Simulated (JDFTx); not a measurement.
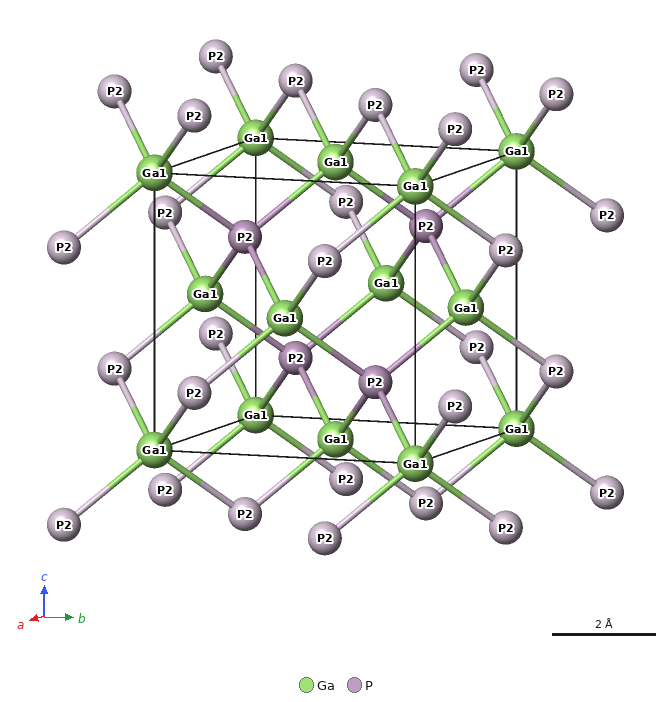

*The structure (ball-and-stick view of the cell 4 times as large as that of the calculation, set on its symmetry axes, seen slightly off an axis; neighbours outside the cell are drawn fainter; atoms are numbered from 1 in the order of the input). An atom can appear more than once, as a periodic image.*

**GaP: single-point calculation (part 1 of 2)**

GaP (F-43m, 2 atoms in the cell), computed with Kohn-Sham DFT of a periodic cell, HSE06, PseudoDojo-SR-PBE-0.5-standard, no spin polarisation (JDFTx 1.7.0 (patched build)).

The structure derives from an entry of the Crystallography Open Database.

**Input**
```
include GaP.lattice
coords-type Lattice
include GaP.ionpos

ion-species pseudo/Ga.upf
ion-species pseudo/P.upf
elec-cutoff 40 320
elec-ex-corr hyb-HSE06
kpoint-folding 3 3 3
elec-smearing Fermi 0.0018374661
elec-n-bands 15
electronic-SCF nIterations 100 energyDiffThreshold 1e-07
electronic-minimize nIterations 30 energyDiffThreshold 1e-7
converge-empty-states yes
forces-output-coords Cartesian

dump-name run.$VAR
dump End Ecomponents EigStats BandEigs Kpoints Forces Stress ElecDensity Dtot KEdensity
```

**File GaP.lattice**
```
lattice \
    0.0000000000     5.1499761211     5.1499761211 \
    5.1499761211     0.0000000000     5.1499761211 \
    5.1499761211     5.1499761211     0.0000000000
```

**File GaP.ionpos**
```
ion Ga     0.0000000000     0.0000000000     0.0000000000 1
ion P      0.7500000000     0.7500000000     0.7500000000 1
```

Command:
```bash
jdftx -c 1 -i GaP.in -o GaP.out
```

**What the program printed**
```
*************** JDFTx 1.7.0 (patched build) ***************

Input parsed successfully to the following command list (including defaults):
[... the input with its defaults ...]

---------- Setting up symmetries ----------

Found 48 point-group symmetries of the bravais lattice
Found 24 space-group symmetries with basis
Applied RMS atom displacement 0 bohrs to make symmetries exact.

---------- Initializing the Grid ----------
R =
[            0      5.14998      5.14998  ]
[      5.14998            0      5.14998  ]
[      5.14998      5.14998            0  ]
unit cell volume = 273.178
G =
[  -0.610021   0.610021   0.610021  ]
[   0.610021  -0.610021   0.610021  ]
[   0.610021   0.610021  -0.610021  ]
Minimum fftbox size, Smin = [  60  60  60  ]
Chosen fftbox size, S = [  60  60  60  ]

---------- Initializing tighter grid for wavefunction operations ----------
R =
[            0      5.14998      5.14998  ]
[      5.14998            0      5.14998  ]
[      5.14998      5.14998            0  ]
unit cell volume = 273.178
G =
[  -0.610021   0.610021   0.610021  ]
[   0.610021  -0.610021   0.610021  ]
[   0.610021   0.610021  -0.610021  ]
Minimum fftbox size, Smin = [  44  44  44  ]
Chosen fftbox size, S = [  48  48  48  ]

---------- Exchange Correlation functional ----------
Initalized omega-PBE short-ranged GGA exchange.
Initalized PBE GGA exchange.
Initalized PBE GGA correlation.
Will include 0.25 x screened exact exchange with range-parameter 0.11

---------- Setting up pseudopotentials ----------
Width of ionic core gaussian charges (only for fluid interactions / plotting) set to 0

Reading pseudopotential file 'pseudo/Ga.upf':
  'Ga' pseudopotential, 'PBE' functional
  Generated using ONCVPSP code by D. R. Hamann
  13 valence electrons, 3 orbitals, 6 projectors, 1001 radial grid points, with lMax = 2
    3D    l: 2   occupation: 10.0   eigenvalue: -0.703915
    4S    l: 0   occupation:  2.0   eigenvalue: -0.328859
    4P    l: 1   occupation:  1.0   eigenvalue: -0.094784
  Core radius for overlap checks: 1.84 bohrs.

Reading pseudopotential file 'pseudo/P.upf':
  'P' pseudopotential, 'PBE' functional
  Generated using ONCVPSP code by D. R. Hamann
  5 valence electrons, 2 orbitals, 6 projectors, 1001 radial grid points, with lMax = 2
    3S    l: 0   occupation:  2.0   eigenvalue: -0.513364
    3P    l: 1   occupation:  3.0   eigenvalue: -0.202372
  Core radius for overlap checks: 1.66 bohrs.

Initialized 2 species with 2 total atoms.

Folded 1 k-points by 3x3x3 to 27 k-points.

---------- Setting up k-points, bands, fillings ----------
Adding inversion symmetry to k-mesh for non-inversion-symmetric unit cell.
Reduced to 4 k-points under symmetry.
Computing the number of bands and number of electrons
Calculating initial fillings.
nElectrons:  18.000000   nBands: 15   nStates: 4

----- Setting up reduced wavefunction bases (one per k-point) -----
average nbasis = 3300.556 , ideal nbasis = 3300.879

----- Initializing Supercell corresponding to k-point mesh -----
Lattice vector linear combinations in supercell:
[   3   0   0  ]
[   0   3   0  ]
[   0   0   3  ]
Supercell lattice vectors:
[  0  15.4499  15.4499  ]
[  15.4499  0  15.4499  ]
[  15.4499  15.4499  0  ]

--- Setting up screened exchange kernel (omega = 0.11) ---
Creating Wigner-Seitz truncated kernel on k-point supercell with sample count [  150 150 150 ]
Constructing Wigner-Seitz cell: 12 faces (12 quadrilaterals, 0 hexagons)
Gaussian width for range separation: 1.15113 bohrs.
FFT grid for long-range part: [ 150 150 150 ].
Planning fourier transform ... Done.
Computing truncated long-range part in real space ... Done.
Adding short-range part in reciprocal space ... Done.
Splitting supercell kernel to unit-cell with k-points ... Done.

---------- Setting up exact exchange ----------
Optimizing transforms to minimize k-point pairs ... done (1650 steps).
Reduced 729 k-pairs to 223 under symmetries.
Transforms per reduced k-pair: 1 min, 27 max, 13.9 mean.

---------- Setting up ewald sum ----------
Optimum gaussian width for ewald sums = 2.339030 bohr.
Real space sum over 1331 unit cells with max indices [  5  5  5  ]
Reciprocal space sum over 2197 terms with max indices [  6  6  6  ]

---------- Allocating electronic variables ----------
Initializing wave functions:  linear combination of atomic orbitals
Note: number of bands (15) exceeds available atomic orbitals (13)
Initializing semi-local functional for LCAO:
Initalized PBE GGA exchange.
Initalized PBE GGA correlation.
Ga pseudo-atom occupations:   s ( 2 )  p ( 1 )  d ( 10 )
P pseudo-atom occupations:   s ( 2 )  p ( 3 )
	FillingsUpdate:  mu: +0.335662835  nElectrons: 18.000000
LCAOMinimize: Iter:   0  F: -75.8644533174771851  |grad|_K:  7.115e-03  alpha:  1.000e+00
	FillingsUpdate:  mu: +0.322294358  nElectrons: 18.000000
LCAOMinimize: Iter:   1  F: -75.8762446299901114  |grad|_K:  1.918e-04  alpha:  4.929e-01  linmin: -3.069e-01  cgtest:  9.188e-01
LCAOMinimize: Encountered beta<0, resetting CG.
[... 4 lines of inner loops ...]
LCAOMinimize: Encountered beta<0, resetting CG.
	FillingsUpdate:  mu: +0.321994050  nElectrons: 18.000000
LCAOMinimize: Iter:   4  F: -75.8762539070550872  |grad|_K:  8.046e-08  alpha:  9.188e-01  linmin:  1.711e-03  cgtest: -1.137e-02
LCAOMinimize: Converged (|Delta F|<1.000000e-06 for 2 iters).

-------- Electronic minimization -----------
Will mix electronic density at each iteration.
Constructing ACE exchange operator ... done.

	FillingsUpdate:  mu: +0.321994050  nElectrons: 18.000000
	FillingsUpdate:  mu: +0.309297680  nElectrons: 18.000000
SCF: Cycle:  0   F: -72.733950039320376   dF: -5.940e-02   |Residual|: 1.169e-01   |deigs|: 1.112e-01
	FillingsUpdate:  mu: +0.309289217  nElectrons: 18.000000
SCF: Cycle:  1   F: -72.733754357009715   dF: +1.957e-04   |Residual|: 4.445e-02   |deigs|: 2.633e-02
	FillingsUpdate:  mu: +0.310513324  nElectrons: 18.000000
SCF: Cycle:  2   F: -72.732073461416121   dF: +1.681e-03   |Residual|: 1.120e-02   |deigs|: 6.440e-03
	FillingsUpdate:  mu: +0.311849607  nElectrons: 18.000000
SCF: Cycle:  3   F: -72.733076918506924   dF: -1.003e-03   |Residual|: 8.874e-03   |deigs|: 5.691e-03
	FillingsUpdate:  mu: +0.311942677  nElectrons: 18.000000
SCF: Cycle:  4   F: -72.732783345736536   dF: +2.936e-04   |Residual|: 1.696e-03   |deigs|: 1.764e-03
	FillingsUpdate:  mu: +0.312154212  nElectrons: 18.000000
SCF: Cycle:  5   F: -72.732623474395652   dF: +1.599e-04   |Residual|: 1.982e-03   |deigs|: 9.094e-04
	FillingsUpdate:  mu: +0.312216087  nElectrons: 18.000000
SCF: Cycle:  6   F: -72.732642371844435   dF: -1.890e-05   |Residual|: 1.097e-03   |deigs|: 5.063e-04
	FillingsUpdate:  mu: +0.312243868  nElectrons: 18.000000
SCF: Cycle:  7   F: -72.732690495536815   dF: -4.812e-05   |Residual|: 6.370e-05   |deigs|: 3.518e-04
	FillingsUpdate:  mu: +0.312244223  nElectrons: 18.000000
SCF: Cycle:  8   F: -72.732695070638485   dF: -4.575e-06   |Residual|: 7.843e-05   |deigs|: 1.322e-04
	FillingsUpdate:  mu: +0.312244153  nElectrons: 18.000000
SCF: Cycle:  9   F: -72.732697917243541   dF: -2.847e-06   |Residual|: 6.762e-05   |deigs|: 8.105e-05
	FillingsUpdate:  mu: +0.312244275  nElectrons: 18.000000
SCF: Cycle: 10   F: -72.732698498518104   dF: -5.813e-07   |Residual|: 6.107e-05   |deigs|: 5.470e-05
	FillingsUpdate:  mu: +0.312244138  nElectrons: 18.000000
SCF: Cycle: 11   F: -72.732695357027424   dF: +3.141e-06   |Residual|: 2.532e-05   |deigs|: 4.699e-05
	FillingsUpdate:  mu: +0.312244436  nElectrons: 18.000000
SCF: Cycle: 12   F: -72.732695287179936   dF: +6.985e-08   |Residual|: 2.287e-05   |deigs|: 2.557e-05
	FillingsUpdate:  mu: +0.312244531  nElectrons: 18.000000
SCF: Cycle: 13   F: -72.732695802807555   dF: -5.156e-07   |Residual|: 5.903e-06   |deigs|: 1.694e-05
	FillingsUpdate:  mu: +0.312244546  nElectrons: 18.000000
SCF: Cycle: 14   F: -72.732695847958553   dF: -4.515e-08   |Residual|: 4.149e-06   |deigs|: 1.103e-05
	FillingsUpdate:  mu: +0.312244471  nElectrons: 18.000000
SCF: Cycle: 15   F: -72.732695921389336   dF: -7.343e-08   |Residual|: 4.175e-06   |deigs|: 7.897e-06
SCF: Converged (|Delta E|<1.000000e-07 for 2 iters).

	FillingsUpdate:  mu: +0.312244471  nElectrons: 18.000000
VxxLoop: Iter:  0   F: -72.732695921389336   dF: -5.815e-02
Constructing ACE exchange operator ... done.
```
